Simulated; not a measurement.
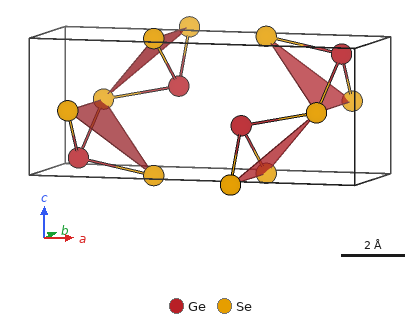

Fig. 1: The structure (polyhedral view of the cell of the calculation, seen at an oblique angle; polyhedra are completed across the faces of the cell). An atom can appear more than once, as a periodic image.

**GeSe: single-point calculation**

The run: single-point calculation of GeSe (Pnma, 8 atoms in the cell). Method and program: DFT, revPBE, dispersion d3bj, plane waves, PAW, no spin polarisation.

The structure derives from an entry of the Crystallography Open Database.

### Input file
```yaml
crystal:
  lattice:
    - [10.9623945704, 0.0, 0.0]
    - [0.0, 3.876740571, 0.0]
    - [0.0, 0.0, 4.428812618]
  atoms:
    - { symbol: Ge, position: [0.3767545143, 0.75, 0.6141826142] }
    - { symbol: Ge, position: [0.1232454857, 0.25, 0.1141826142] }
    - { symbol: Ge, position: [0.8767545143, 0.75, 0.8858173858] }
    - { symbol: Ge, position: [0.6232454857, 0.25, 0.3858173858] }
    - { symbol: Se, position: [0.1453716182, 0.75, 0.5021862852] }
    - { symbol: Se, position: [0.3546283818, 0.25, 1.0021862852] }
    - { symbol: Se, position: [0.6453716182, 0.75, -0.0021862852] }
    - { symbol: Se, position: [0.8546283818, 0.25, 0.4978137148] }
basis:
  xc_grid: 3
kpoints:
  mp_grid: { grid: [4, 8, 6] }
hamiltonian:
  xc: revpbe
  dispersion: d3bj
scf:
  occupations: { method: gaussian, width: 0.02 }
  n_extra_bands: 16
output:
  forces: true
  eigenvalues: true
  stress: true
```

Run as:
```bash
dft run input.yaml --threads 2 --pin off --max-ram 5120MiB --backend cpu --events-out ev --progress --plain --runs-dir out
```

### Output
```
scf.n_extra_bands = 16 over 60 filled bands (N_el = 120.0): the run solves 76 bands
Engine: dft, x86_64-unknown-linux-gnu
Pseudopotentials: kind: paw
Pseudopotential: Ge, paw, valence charge 14, recommended cutoff 420 eV (normal), Ge.paw
Pseudopotential: Se, paw, valence charge 16, recommended cutoff 420 eV (normal), Se.paw
Functional definition: revPBE
  parameter kappa = 1.245
  parameter beta = 0.06672455060314922
  exchange = pbe_x(kappa = kappa, mu = beta*pi^2/3)
  correlation = pbe_c(beta = beta)
Crystal: 8 atoms, lattice volume = 188.217 Å³
Basis set: ecut = 420 eV, 3699 PW (Γ), exchange–correlation on 225×81×90 points (27 copies of the dense FFT grid, shifted against one another)
Bands: 76, of which v1, the nominal top of the filled ones, is band 60 counted from 1 (59 counted from 0)
Symmetry: 8 space group operations
Space group: Pnma (ITA 62), of the structure as read, at distance tolerance 5.7e-5 Å
k-points: 60 of 192
Non-local potential: Ge, projectors of the file, l = 0: 2, l = 1: 2, l = 2: 3, l = 3: 1
Non-local potential: Se, projectors of the file, l = 0: 2, l = 1: 2, l = 2: 3, l = 3: 1
PAW form: soft (Blöchl's): semilocal exchange-correlation on the pseudo side does not see the compensation charge
PAW frozen core: Ge, regenerated for the run's functional, and the local potential with it (the file was generated under x = pbe(κ = 0.804, μ = 0.2195149727645171), c = pbe(β = 0.06672455060314922))
PAW frozen core: Se, regenerated for the run's functional, and the local potential with it (the file was generated under x = pbe(κ = 0.804, μ = 0.2195149727645171), c = pbe(β = 0.06672455060314922))
PAW one-centre angular grid: Ge, 590 points (default); XC on 64 Gauss nodes
PAW one-centre angular grid: Se, 590 points (default); XC on 64 Gauss nodes
Initial density: superposition of atomic densities (neutral atoms: chi_scale 0, normalization atom), corrected by the library's trained network
Initial wavefunctions: pseudopotential atomic-orbital guess
Functional: x = revpbe(κ = 1.245, μ = 0.2195149727645171), c = pbe(β = 0.06672455060314922)
SCF iter   1: F=—  HF=-39097.012165 eV  |F-HF|=—  |Δ(HF+E_count)|=         —  Δρ=1.98e-3  dr2=6.99e-3  ethr=1.77e-3  ⟨swp⟩=6.0  Hψ=16357  notcnv=0  defer=42
preconditioner: auto → Resta (q_TF=auto, 2.531 Å⁻¹)  ε∞=3.9  [insulator: Δε(μ)=0.758 eV  Ē_g=10.137 eV  σ=0.020 eV  W_gap=1.00  n_scr=56 (ndim 8)  ℏωp=17.1 eV  f_vac=0.001  D(μ)=0.00/eV (n_scr^D=0)  ε∞_Penn≈3.9]
SCF iter   2: F=—  HF=-39097.009938 eV  |F-HF|=—  |Δ(HF+E_count)|=   2.23e-3  Δρ=1.05e-3  dr2=2.06e-3  ethr=5.83e-6  ⟨swp⟩=2.0  Hψ=9263  notcnv=0  defer=577
SCF iter   3: F=—  HF=-39097.010481 eV  |F-HF|=—  |Δ(HF+E_count)|=   5.43e-4  Δρ=4.14e-4  dr2=3.09e-4  ethr=1.71e-6  ⟨swp⟩=3.0  Hψ=7755  notcnv=0  defer=577
SCF iter   4: F=—  HF=-39097.010614 eV  |F-HF|=—  |Δ(HF+E_count)|=   1.33e-4  Δρ=1.22e-4  dr2=3.45e-5  ethr=2.58e-7  ⟨swp⟩=2.0  Hψ=6383  notcnv=0  defer=577
SCF iter   5: F=—  HF=-39097.010636 eV  |F-HF|=—  |Δ(HF+E_count)|=   2.22e-5  Δρ=2.56e-5  dr2=1.61e-6  ethr=2.88e-8  ⟨swp⟩=2.0  Hψ=5183  notcnv=0  defer=577
SCF iter   6: F=—  HF=-39097.010637 eV  |F-HF|=—  |Δ(HF+E_count)|=   1.20e-6  Δρ=1.26e-5  dr2=3.15e-7  ethr=1.34e-9  ⟨swp⟩=2.0  Hψ=7583  notcnv=0  defer=577
SCF iter   7: F=-39097.010637 eV  HF=-39097.010637 eV  |F-HF|=5.84e-9  |Δ(HF+E_count)|=   3.21e-7  Δρ=3.70e-6  dr2=3.09e-8  ethr=8.33e-11  ⟨swp⟩=8.9  Hψ=21173  notcnv=0
WARN: dispersion: an atom stands within reach of a switch of its C6 between two reference coordination numbers of its element: through that C6 alone, e_disp changes by 0.025 eV or more while the distances to its neighbours run over a stretch of 0.05 Å that contains this geometry (sites counted from 0 in the run's list of atoms or, in a supercell that it derives, in that cell's: here a list of 8) — site 0 (Ge): coordination number 3.236 (about 3.02 to 3.45 with every neighbour 0.05 Å farther or nearer), switch near 3.408 between the references 2.919 (weight 0.79) and 3.897 (weight 0.21), e_disp changing by some 0.06 eV; site 1 (Ge): coordination number 3.236 (about 3.02 to 3.45 with every neighbour 0.05 Å farther or nearer), switch near 3.408 between the references 2.919 (weight 0.79) and 3.897 (weight 0.21), e_disp changing by some 0.06 eV; site 2 (Ge): coordination number 3.236 (about 3.02 to 3.45 with every neighbour 0.05 Å farther or nearer), switch near 3.408 between the references 2.919 (weight 0.79) and 3.897 (weight 0.21), e_disp changing by some 0.06 eV; site 3 (Ge): coordination number 3.236 (about 3.02 to 3.45 with every neighbour 0.05 Å farther or nearer), switch near 3.408 between the references 2.919 (weight 0.79) and 3.897 (weight 0.21), e_disp changing by some 0.06 eV; some 0.23 eV in sum. This is how the published method behaves, and the energy and the forces stay consistent. Where you compare this geometry's total energy with another's, compare their components.e_disp too, and, where the geometries are yours to choose, keep both on one side of the switch, which a site's coordination number tells: a relaxation that ends in reach of it can search the other side under relax.adjacent_minimum: search, except where no move that the cell, the constraints and the symmetry allow carries the atom there
SCF 1 converged in 7 iterations: F = -39097.010637 eV  dr2 = 3.09e-8
  greatest PAW one-centre occupation: 1.000 electrons in one spin orbital (limit 2), on the Se atom at site 7 (counted from 0), in its partial waves of l = 2
```

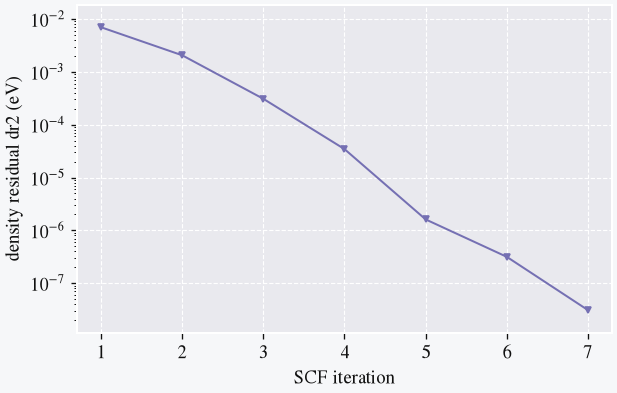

Fig. 2: Convergence of the self-consistent field: density residual dr2 against the SCF iteration. The residual falls at every step.

```
SCF converged after 7 iterations
Free energy (F): -39097.010637 eV
Harris-Foulkes:  -39097.010637 eV  (|F-HF|=5.84e-9)
Internal energy: -39097.010637 eV  (E = F + TS)
E sigma→0 (E₀):  -39097.010637 eV
Fermi energy:    8.765091 eV
--- Per-component energies (eV) ---
  E_band       = -2103.756240
  E_kinetic    = 909.051138
  E_local      = -18934.034468  (includes V_loc(G=0)·N_el)
  E_nonlocal   = -732.054798
  E_hartree    = 8814.927740
  E_xc         = -717.854559
  E_vxc        = -646.958557  (∫ρ·V_xc dr)
  E_paw        = -15736.122342  (= ΣΔE_a)
  E_vpaw       = -329.604675  (= ΣTr[D̂ρ^β])
  E_aug_tail   = -0.001212  (compensation charges beyond the density's cutoff)
  E_ewald      = -12694.051985
  E_disp       = -5.558242  (pairwise vdW)
  E_core_change = -1.311910  (= ΣΔE_core)
  E_smearing   = -0.000000  (= −TS)
  E_closure    = -0.000000  (closes the sum)
  Σ components = -39097.010637   (vs F -39097.010637, Δ=0.00e0)
--- Forces (eV/Å), atoms counted from 1 ---
  atom   1  Ge     0.01575114     0.00000000    -0.02053963
  atom   2  Ge    -0.01575114     0.00000000    -0.02053963
  atom   3  Ge     0.01575114     0.00000000     0.02053963
  atom   4  Ge    -0.01575114     0.00000000     0.02053963
  atom   5  Se    -0.01820861     0.00000000     0.01222327
  atom   6  Se     0.01820861     0.00000000     0.01222327
  atom   7  Se    -0.01820861     0.00000000    -0.01222327
  atom   8  Se     0.01820861     0.00000000    -0.01222327
  max |Σ_I F_I| component: 3.47e-18 eV/Å
--- Stress (GPa, compression-positive) ---
        0.320286       0.000000       0.000000
        0.000000       0.349573       0.000000
        0.000000       0.000000       0.435887
  P = ⅓ Tr σ = 0.3686 GPa (3.686 kbar)
--- Band table (eV; the first three rows and the last of 60) ---
  k-point 0: bands = ["-39.1660", "-39.1659", "-39.1658", "-39.1657", "-39.1649", "-39.1648", "-39.1646", "-39.1645", "-39.1306", "-39.1303", "-39.1303", "-39.1300", "-39.1277", "-39.1275", "-39.1275", "-39.1273", "-39.1165", "-39.1164", "-39.1161", "-39.1160", "-16.1968", "-16.1951", "-16.1934", "-16.1925", "-16.1923", "-16.1920", "-16.1916", "-16.1910", "-16.1662", "-16.1659", "-16.1607", "-16.1603", "-16.1600", "-16.1576", "-16.1485", "-16.1459", "-16.1439", "-16.1436", "-16.1411", "-16.1409", "-5.9606", "-5.5840", "-4.6596", "-4.0800", "0.4180", "1.0165", "2.5644", "2.8632", "3.1044", "4.7030", "4.9177", "4.9701", "5.0753", "5.5254", "6.3107", "6.5517", "6.9853", "7.3159", "7.5528", "8.1839", "9.1411", "11.0687", "11.1014", "11.1118", "11.4202", "11.7459", "11.9225", "12.5759", "13.3049", "13.6133", "13.9888", "14.2196", "15.1455", "15.2944", "15.5196", "15.9392"]
  k-point 1: bands = ["-39.1660", "-39.1659", "-39.1658", "-39.1657", "-39.1649", "-39.1648", "-39.1646", "-39.1645", "-39.1305", "-39.1303", "-39.1303", "-39.1300", "-39.1277", "-39.1276", "-39.1275", "-39.1273", "-39.1165", "-39.1164", "-39.1161", "-39.1160", "-16.1964", "-16.1948", "-16.1936", "-16.1927", "-16.1923", "-16.1923", "-16.1917", "-16.1912", "-16.1655", "-16.1651", "-16.1607", "-16.1603", "-16.1599", "-16.1578", "-16.1483", "-16.1461", "-16.1439", "-16.1434", "-16.1414", "-16.1411", "-5.8357", "-5.4662", "-4.6588", "-4.1312", "0.0346", "0.8845", "1.7545", "2.4322", "3.2955", "4.9829", "5.2293", "5.4746", "5.6335", "5.6662", "6.3732", "6.9114", "6.9854", "7.1606", "7.7388", "8.1106", "9.2086", "10.4469", "10.9947", "11.1001", "11.3209", "11.4122", "12.1667", "12.1959", "12.5749", "13.2208", "13.6377", "13.8033", "14.8611", "15.3325", "15.3984", "16.0334"]
  k-point 2: bands = ["-39.1659", "-39.1659", "-39.1658", "-39.1658", "-39.1648", "-39.1647", "-39.1646", "-39.1646", "-39.1305", "-39.1303", "-39.1302", "-39.1301", "-39.1277", "-39.1276", "-39.1274", "-39.1274", "-39.1164", "-39.1163", "-39.1162", "-39.1161", "-16.1955", "-16.1941", "-16.1938", "-16.1933", "-16.1931", "-16.1923", "-16.1923", "-16.1916", "-16.1637", "-16.1634", "-16.1610", "-16.1607", "-16.1595", "-16.1583", "-16.1479", "-16.1466", "-16.1437", "-16.1429", "-16.1422", "-16.1416", "-5.4951", "-5.1431", "-4.7480", "-4.3344", "-0.3901", "0.5806", "0.6971", "1.5996", "3.7888", "5.3085", "5.6505", "6.0453", "6.3341", "6.4177", "6.4302", "6.8710", "6.9509", "7.7612", "7.8250", "8.3887", "9.4616", "9.7502", "10.0004", "10.5583", "10.6358", "11.3613", "11.4106", "11.5926", "11.9974", "12.5285", "13.1849", "14.2739", "15.2233", "15.6010", "16.5251", "16.5261"]
  k-point 59: bands = ["-39.1660", "-39.1660", "-39.1660", "-39.1660", "-39.1643", "-39.1643", "-39.1643", "-39.1643", "-39.1303", "-39.1303", "-39.1303", "-39.1303", "-39.1276", "-39.1276", "-39.1276", "-39.1276", "-39.1161", "-39.1161", "-39.1161", "-39.1161", "-16.1984", "-16.1984", "-16.1984", "-16.1984", "-16.1870", "-16.1870", "-16.1870", "-16.1870", "-16.1634", "-16.1634", "-16.1634", "-16.1634", "-16.1551", "-16.1551", "-16.1551", "-16.1551", "-16.1394", "-16.1394", "-16.1394", "-16.1394", "-4.3041", "-4.3041", "-4.3041", "-4.3041", "0.5190", "0.5190", "0.5190", "0.5190", "3.6782", "3.6782", "3.6782", "3.6782", "4.4563", "4.4563", "4.4563", "4.4563", "6.9090", "6.9090", "6.9090", "6.9090", "10.9881", "10.9881", "10.9881", "10.9881", "13.2714", "13.2714", "13.2714", "13.2714", "15.0611", "15.0611", "15.0611", "15.0611", "15.7782", "15.7782", "15.7782", "15.7782"]
```

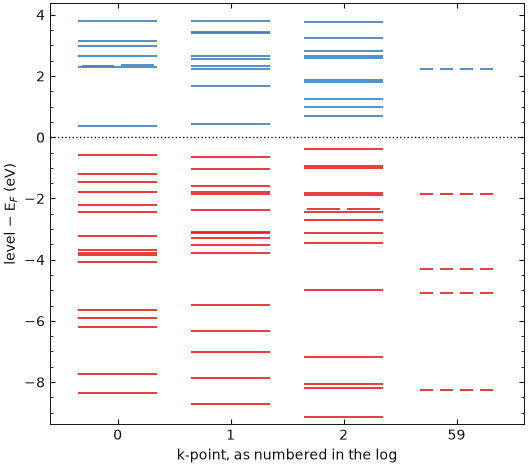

Fig. 3: Kohn–Sham levels near the Fermi level (dotted) at the few k-points that the log prints; levels within 0.02 eV of each other stand side by side. Among these points the highest filled and lowest empty levels are 0.75 eV apart, which is the gap on the mesh.

### Results in brief

| quantity | value |
| --- | --- |
| outcome | converged |
| space group (tolerance 0.01 Å) | Pnma (62) |
| electrons treated | 120 |
| free energy | −39097.0106 eV |
| Fermi energy | 8.765 eV |
| gap on the k-point mesh | 0.75 eV |
| pressure | 0.37 GPa |
| largest force (length of the vector) | 0.026 eV/Å |
| hardware | 2 threads of Intel Xeon @ 2.50GHz (Skylake/Cascade Lake), 192 GiB of memory available, shared host |
| wall time | 32 s (CPU time 62 s) |
| peak memory | 0.99 GiB |

Settings chosen away from the usual ones: basis.xc_grid set to 3; hamiltonian.xc set to revpbe (from pbe); scf.n_extra_bands set to 16; basis.ecutwfc removed.
